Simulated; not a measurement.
Geometry relaxation, with input and output: TiO (part 2 of 2)

Continued. System: TiO (P-62m, 6 atoms in the cell). Method: DFT PBEsol, scalar-relativistic, plane waves, PAW, no spin polarisation; cutoff 420 eV, 12×12×12 k-mesh, Gaussian smearing of 0.1 eV. The structure derives from a Materials Project entry.

Geometry of the input (Å; fractional positions):
```
4.9891  0.0000  0.0000
-2.4945  4.3207  0.0000
0.0000  0.0000  2.8733
Ti 0.6667  0.3333  0.5000
Ti 0.3333  0.6667  0.5000
Ti 0.0000  0.0000  0.0000
O  0.6056  0.6056  0.0000
O  0.3944  0.0000  0.0000
O  0.0000  0.3944  0.0000
```

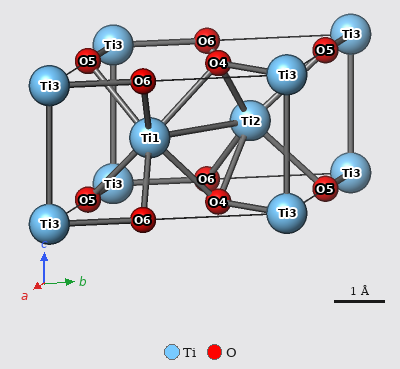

**Figure 1.** The geometry at step 4 of the log (ball-and-stick view of the cell of the calculation, seen slightly off an axis; atoms are numbered from 1 in the order of the input).

Output, continued
```
SCF iter   1: F=—  HF=-9112.833190 eV  |F-HF|=—  |Δ(HF+E_count)|=         —  Δρ=5.70e-6  dr2=2.62e-9  ethr=1.01e-8  ⟨swp⟩=4.3  Hψ=29158  notcnv=0
preconditioner: auto → Kerker (q_TF=auto, 2.678 Å⁻¹)  [metal: Δε(μ)=0.008 eV  Ē_g=10.022 eV  σ=0.100 eV  W_gap=0.04  n_scr=26 (ndim 8)  ℏωp=26.2 eV  f_vac=0.000  D(μ)=0.67/eV (n_scr^D=0)]
SCF iter   2: F=—  HF=-9112.833097 eV  |F-HF|=—  |Δ(HF+E_count)|=   9.32e-5  Δρ=2.72e-6  dr2=6.19e-10  ethr=4.85e-12  ⟨swp⟩=2.9  Hψ=8998  notcnv=0
SCF iter   3: F=—  HF=-9112.833097 eV  |F-HF|=—  |Δ(HF+E_count)|=  6.68e-10  Δρ=5.62e-7  dr2=1.05e-10  ethr=1.15e-12  ⟨swp⟩=2.0  Hψ=6104  notcnv=0
iter 4 did not close the SCF: its close was put off for the readings that it lacked (scf_convergence_deferred on its scf_iter line)
SCF iter   4: F=-9112.833097 eV  HF=-9112.833097 eV  |F-HF|=1.82e-12  |Δ(HF+E_count)|=  7.28e-12  Δρ=1.85e-7  dr2=6.62e-12  ethr=1.00e-12  ⟨swp⟩=1.2  Hψ=4431  notcnv=0
iter 5 did not close the SCF: its close was put off for the readings that it lacked (scf_convergence_deferred on its scf_iter line)
SCF iter   5: F=-9112.833097 eV  HF=-9112.833097 eV  |F-HF|=3.64e-12  |Δ(HF+E_count)|=  1.82e-12  Δρ=8.05e-8  dr2=2.60e-12  ethr=1.00e-12  ⟨swp⟩=1.0  Hψ=4389  notcnv=0
iter 6 did not close the SCF: its close was put off for the readings that it lacked (scf_convergence_deferred on its scf_iter line)
SCF iter   6: F=-9112.833097 eV  HF=-9112.833097 eV  |F-HF|=1.82e-12  |Δ(HF+E_count)|=  1.82e-12  Δρ=2.64e-8  dr2=4.47e-13  ethr=1.00e-12  ⟨swp⟩=1.0  Hψ=4389  notcnv=0
iter 7 did not close the SCF: its close was put off for the readings that it lacked (scf_convergence_deferred on its scf_iter line)
SCF iter   7: F=-9112.833097 eV  HF=-9112.833097 eV  |F-HF|=1.82e-12  |Δ(HF+E_count)|=  1.82e-12  Δρ=7.49e-9  dr2=2.11e-14  ethr=1.00e-12  ⟨swp⟩=1.0  Hψ=4389  notcnv=0
SCF iter   8: F=-9112.833097 eV  HF=-9112.833097 eV  |F-HF|=1.82e-12  |Δ(HF+E_count)|=  3.64e-12  Δρ=5.50e-9  dr2=9.38e-15  ethr=1.00e-12  ⟨swp⟩=2.2  Hψ=11217  notcnv=0
SCF 7 converged in 8 iterations: F = -9112.833097 eV  dr2 = 9.38e-15
relax step   7: F+E_penalty+E_count = -9112.83309680 eV  Δ(F+E_penalty+E_count) = +1.426e-4 eV  max|allowed force component| = 3.202e-4 eV/Å  Δτ_max = 0.0000 Å  P = -0.004 GPa  Ω = 60.384 Å³  stress off target by 3.79e-3 GPa  SCF on the basis re-selected at this cell (its energy is not comparable with the rows above)  (8 SCF iters)
```

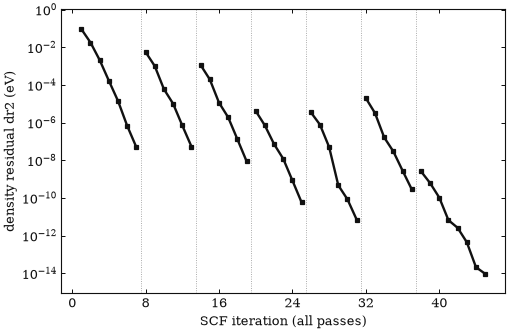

**Figure 2.** Convergence of the self-consistent field: density residual dr2 against the SCF iteration. The dotted lines part the SCF passes of the relaxation: geometry steps, rejected trials and re-solves on a re-selected basis. The 7 passes take 6 to 8 iterations each, 45 in all.

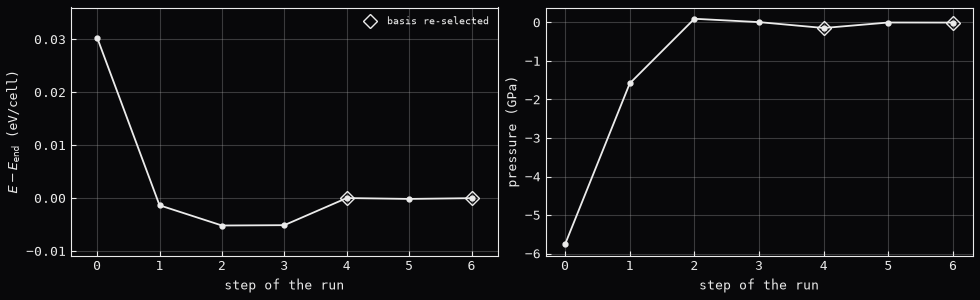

**Figure 3.** Progress of the relaxation, step by step (the first geometry is step 0 here and step 1 in the log).

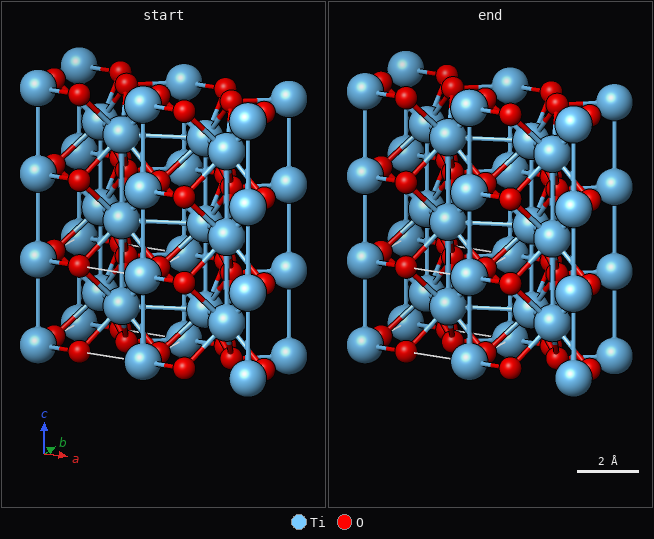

**Figure 4.** Before (left) and after (right) the relaxation, at one scale (ball-and-stick view of the cell of the calculation, repeated 2 × 1 × 3, seen slightly off an axis). After 4 geometry steps the energy has fallen by 30.5 meV per cell of the calculation. Largest force component: 0.03 eV/Å at the start, 0.00032 eV/Å at the end. The pressure goes from −5.76 to 0.00 GPa. The atoms keep their places relative to the cell (all moves are under 0.005 Å). Cell: a = b 4.989 → 4.958 Å (−0.6 %), c 2.873 → 2.836 Å (−1.3 %). Volume −2.5 %. Among the contacts that change: Ti1–Ti1 2.873 → 2.836 Å, Ti1–O4 2.101 → 2.081 Å, Ti1–Ti2 2.880 → 2.863 Å, Ti3–O4 1.968 → 1.957 Å. The space group stays P-62m (No. 189). The energy change given includes the shifts at the re-selections in mid-walk, which come without any move. A last SCF at the same geometry on a re-selected plane-wave basis shifts the energy by +0.1 meV per cell of the calculation. (Atoms are counted from 1 in the order of the input.)

```
basis re-selected at this cell: Δ(F+E_penalty+E_count) = +1.426e-4 eV, ΔP = -0.002 GPa vs the last step (what re-selecting the basis moved, of the pressure what is left beyond the Pulay correction that the steps carried, after the strain that the cell walked since its last selection, with what the two solves' SCF thresholds leave and, on support functions, any second-order correction that the steps lacked; it is no measure of the basis error at this ecutwfc). This SCF's stress stands 3.79e-3 GPa from its target on what of the cell is left free (relax.cell.stress_tol is 5.00e-2 GPa) and its largest allowed force component is 3.20e-4 eV/Å (relax.f_tol is 5.00e-3 eV/Å): within both
SCF converged after 8 iterations
Free energy (F): -9112.833097 eV
Harris-Foulkes:  -9112.833097 eV  (|F-HF|=1.82e-12)
Internal energy: -9112.829735 eV  (E = F + TS)
E sigma→0 (E₀):  -9112.831416 eV
Entropy (-TS):   -0.003362 eV (-0.560 meV/atom)
Fermi energy:    16.412250 eV
--- Per-component energies (eV) ---
  E_band       = -345.490164
  E_kinetic    = 1353.942555
  E_local      = -2950.256033  (includes V_loc(G=0)·N_el)
  E_nonlocal   = 170.675175
  E_hartree    = 1175.352009
  E_xc         = -513.879996
  E_vxc        = -652.243871  (∫ρ·V_xc dr)
  E_paw        = -3524.776491  (= ΣΔE_a)
  E_vpaw       = -618.319727  (= ΣTr[D̂ρ^β])
  E_aug_tail   = 0.007718  (compensation charges beyond the density's cutoff)
  E_ewald      = -4824.418688
  E_core_change = 0.524017  (= ΣΔE_core)
  E_smearing   = -0.003362  (= −TS)
  E_closure    = 0.000000  (closes the sum)
  Σ components = -9112.833097   (vs F -9112.833097, Δ=0.00e0)
--- Forces (eV/Å), atoms counted from 1 ---
  atom   1  Ti    -0.00000000     0.00000000     0.00000000
  atom   2  Ti     0.00000000     0.00000000     0.00000000
  atom   3  Ti    -0.00000000     0.00000000    -0.00000000
  atom   4  O     -0.00016011    -0.00027732     0.00000000
  atom   5  O      0.00032023     0.00000000     0.00000000
  atom   6  O     -0.00016011     0.00027732     0.00000000
  max |Σ_I F_I| component: 1.73e-17 eV/Å
--- Stress (GPa, compression-positive) ---
       -0.003367      -0.000000      -0.000000
       -0.000000      -0.003367       0.000000
       -0.000000       0.000000      -0.003790
  P = ⅓ Tr σ = -0.0035 GPa (-0.035 kbar)
--- Band table (eV; the first three rows and the last of 133) ---
  k-point 0: bands = ["-41.6530", "-41.5638", "-41.0619", "-18.2616", "-18.2616", "-17.9362", "-17.9362", "-17.9053", "-17.8060", "-17.5948", "-17.5948", "-16.9788", "-5.8142", "-4.1746", "-4.1746", "6.8620", "8.5886", "8.5886", "9.5662", "9.5662", "9.6920", "10.3679", "10.3679", "10.7903", "12.8984", "15.4852", "15.5123", "15.5123", "16.7097", "16.7097", "17.2190", "17.2190", "17.5504"]
  k-point 1: bands = ["-41.6483", "-41.5596", "-41.0584", "-18.2504", "-18.2504", "-17.9549", "-17.9277", "-17.9277", "-17.8436", "-17.5956", "-17.5956", "-17.0095", "-5.7351", "-4.1918", "-4.1918", "6.9898", "8.5309", "8.5309", "9.5085", "9.5085", "9.7343", "10.3375", "10.3375", "10.3911", "13.2983", "15.4050", "15.4050", "15.6562", "16.8773", "16.8773", "17.2874", "17.2874", "17.6092"]
  k-point 2: bands = ["-41.6353", "-41.5481", "-41.0490", "-18.2196", "-18.2196", "-18.0881", "-17.9454", "-17.9036", "-17.9036", "-17.5985", "-17.5985", "-17.0925", "-5.5178", "-4.2396", "-4.2396", "7.3443", "8.3704", "8.3704", "9.3528", "9.3528", "9.4732", "9.9794", "10.2792", "10.2792", "14.1285", "15.2062", "15.2062", "16.1521", "17.1521", "17.1521", "17.3703", "17.3703", "17.7762"]
  k-point 132: bands = ["-41.5411", "-41.5411", "-41.0102", "-18.5010", "-18.5010", "-18.1443", "-17.9346", "-17.9346", "-17.7363", "-17.6172", "-17.6172", "-17.4064", "-4.6406", "-4.3811", "-4.3811", "7.8231", "7.8231", "8.1751", "8.1751", "8.4837", "8.6598", "9.2462", "10.5791", "10.5791", "14.8614", "14.8614", "14.9277", "17.7183", "17.7183", "17.8227", "17.8227", "17.8757", "18.1050"]
--- Relaxed structure (5 steps of the walk, 5 accepted, 2 SCFs on fresh bases) ---
  F+E_penalty+E_count = -9112.83309680 eV   max|allowed force component| = 3.202e-4 eV/Å   (the final SCF, on the basis selected at the relaxed cell)
  cell:  # Å, volume = 60.3840 Å³
    - [4.9584399758143896, -2.529715929082683e-36, 0.0]
    - [-2.4792199879071948, 4.294134982195558, 0.0]
    - [0.0, 0.0, 2.835967646417979]
  atoms:
    - { symbol: Ti, position: [0.6666666666666667, 0.33333333333333337, 0.5000000000000001] }
    - { symbol: Ti, position: [0.33333333333333337, 0.6666666666666667, 0.5000000000000001] }
    - { symbol: Ti, position: [4.699972959517593e-21, -4.1822235830420434e-21, 0.0] }
    - { symbol: O, position: [0.6052948646226988, 0.6052948646226989, 0.0] }
    - { symbol: O, position: [0.3947051353773013, -4.1822235830420434e-21, 0.0] }
    - { symbol: O, position: [0.0, 0.3947051353773013, 0.0] }
```

Trajectory as extended XYZ (Å, eV, eV/Å), 7 frames, from step=1 to step=7
```
6
Lattice="4.9891 0.0000 0.0000 -2.4945 4.3207 0.0000 0.0000 0.0000 2.8733" Properties=species:S:1:pos:R:3:forces:R:3 step=1 energy=-9112.80276 pressure_GPa=-5.76
Ti    2.4945    1.4402    1.4367    0.0000   0.0000   0.0000
Ti    0.0000    2.8805    1.4367    0.0000   0.0000   0.0000
Ti    0.0000    0.0000    0.0000    0.0000   0.0000   0.0000
O     1.5106    2.6164    0.0000    0.0148   0.0256   0.0000
O     1.9679    0.0000    0.0000   -0.0296   0.0000   0.0000
O    -0.9839    1.7043    0.0000    0.0148  -0.0256   0.0000
6
Lattice="4.9684 0.0000 0.0000 -2.4842 4.3028 0.0000 0.0000 0.0000 2.8454" Properties=species:S:1:pos:R:3:forces:R:3 step=2 energy=-9112.83444 pressure_GPa=-1.58
Ti    2.4842    1.4343    1.4227    0.0000   0.0000   0.0000
Ti    0.0000    2.8685    1.4227    0.0000   0.0000   0.0000
Ti    0.0000    0.0000    0.0000    0.0000   0.0000   0.0000
O     1.5048    2.6063    0.0000   -0.0086  -0.0150   0.0000
O     1.9589    0.0000    0.0000    0.0173   0.0000   0.0000
O    -0.9794    1.6964    0.0000   -0.0086   0.0150   0.0000
6
Lattice="4.9580 0.0000 0.0000 -2.4790 4.2938 0.0000 0.0000 0.0000 2.8372" Properties=species:S:1:pos:R:3:forces:R:3 step=3 energy=-9112.83826 pressure_GPa=0.10
Ti    2.4790    1.4313    1.4186    0.0000   0.0000   0.0000
Ti    0.0000    2.8625    1.4186    0.0000   0.0000   0.0000
Ti    0.0000    0.0000    0.0000    0.0000   0.0000   0.0000
O     1.5008    2.5994    0.0000   -0.0045  -0.0078   0.0000
O     1.9565    0.0000    0.0000    0.0090   0.0000   0.0000
O    -0.9782    1.6944    0.0000   -0.0045   0.0078   0.0000
6
Lattice="4.9591 0.0000 0.0000 -2.4795 4.2947 0.0000 0.0000 0.0000 2.8370" Properties=species:S:1:pos:R:3:forces:R:3 step=4 energy=-9112.83820 pressure_GPa=0.01
Ti    2.4795    1.4316    1.4185    0.0000   0.0000   0.0000
Ti    0.0000    2.8631    1.4185    0.0000   0.0000   0.0000
Ti    0.0000    0.0000    0.0000    0.0000   0.0000   0.0000
O     1.5010    2.5998    0.0000   -0.0021  -0.0036   0.0000
O     1.9571    0.0000    0.0000    0.0041   0.0000   0.0000
O    -0.9785    1.6949    0.0000   -0.0021   0.0036   0.0000
6
Lattice="4.9591 0.0000 0.0000 -2.4795 4.2947 0.0000 0.0000 0.0000 2.8370" Properties=species:S:1:pos:R:3:forces:R:3 step=5 energy=-9112.83308 pressure_GPa=-0.14
Ti    2.4795    1.4316    1.4185    0.0000   0.0000   0.0000
Ti    0.0000    2.8631    1.4185    0.0000   0.0000   0.0000
Ti    0.0000    0.0000    0.0000    0.0000   0.0000   0.0000
O     1.5010    2.5998    0.0000   -0.0020  -0.0034   0.0000
O     1.9571    0.0000    0.0000    0.0040   0.0000   0.0000
O    -0.9785    1.6949    0.0000   -0.0020   0.0034   0.0000
6
Lattice="4.9584 0.0000 0.0000 -2.4792 4.2941 0.0000 0.0000 0.0000 2.8360" Properties=species:S:1:pos:R:3:forces:R:3 step=6 energy=-9112.83324 pressure_GPa=-0.00
Ti    2.4792    1.4314    1.4180    0.0000   0.0000   0.0000
Ti    0.0000    2.8628    1.4180    0.0000   0.0000   0.0000
Ti    0.0000    0.0000    0.0000    0.0000   0.0000   0.0000
O     1.5007    2.5992    0.0000   -0.0002  -0.0003   0.0000
O     1.9571    0.0000    0.0000    0.0003   0.0000   0.0000
O    -0.9786    1.6949    0.0000   -0.0002   0.0003   0.0000
6
Lattice="4.9584 0.0000 0.0000 -2.4792 4.2941 0.0000 0.0000 0.0000 2.8360" Properties=species:S:1:pos:R:3:forces:R:3 step=7 energy=-9112.83310 pressure_GPa=-0.00
Ti    2.4792    1.4314    1.4180    0.0000   0.0000   0.0000
Ti    0.0000    2.8628    1.4180    0.0000   0.0000   0.0000
Ti    0.0000    0.0000    0.0000    0.0000   0.0000   0.0000
O     1.5007    2.5992    0.0000   -0.0002  -0.0003   0.0000
O     1.9571    0.0000    0.0000    0.0003   0.0000   0.0000
O    -0.9786    1.6949    0.0000   -0.0002   0.0003   0.0000
```

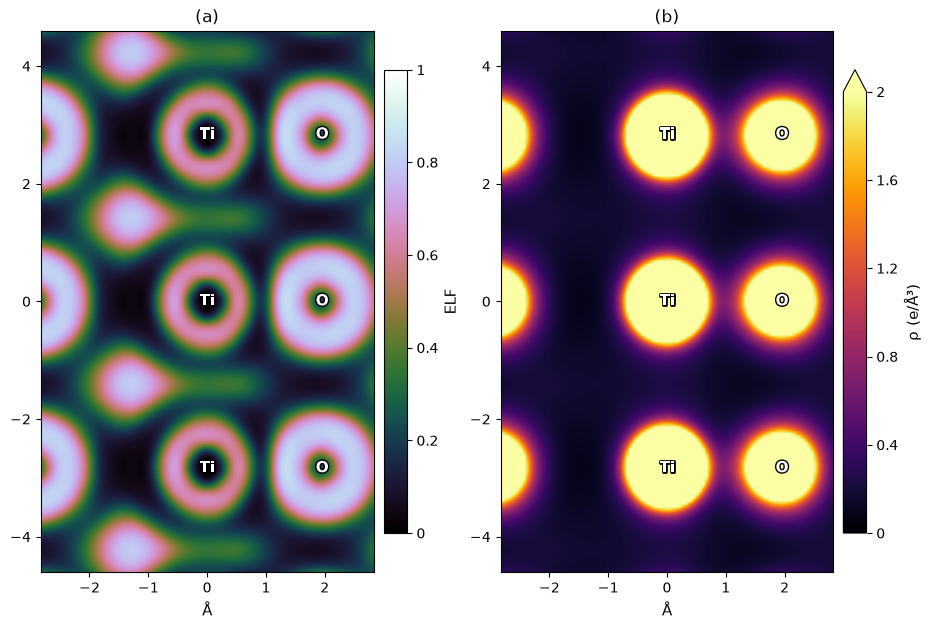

**Figure 5.** (a) ELF; (b) valence electron density on the (010) plane of the conventional cell. Atoms in the plane: Ti and O. Ti–O (1.96 Å): ρ at the midpoint is about 0.7 e/Å³; the ELF is about 0.20 at the midpoint (a polar contact without a shared pair, in a metal). Ti–Ti (2.84 Å): ρ is about 0.23 e/Å³ halfway; the ELF is about 0.35 at the midpoint (no shared electron pair). Away from the nuclei the density in this plane falls to 0.1 e/Å³ at its lowest.The strong features right at Ti lie inside the PAW spheres (semicore, d or f shells) and say nothing about bonding. The fields are those of the smooth PAW valence density.

A run of the PBEsol cell relaxation behind this (6 atoms in its input) took 3.7 min on one thread of Arm Neoverse V1, with a peak memory of 0.48 GiB. The command was `dft run input.yaml --threads 1 --pin off --max-ram 2560MiB --backend cpu --events-out ev --progress --plain --runs-dir out`. The host was shared, and the program was a development build.
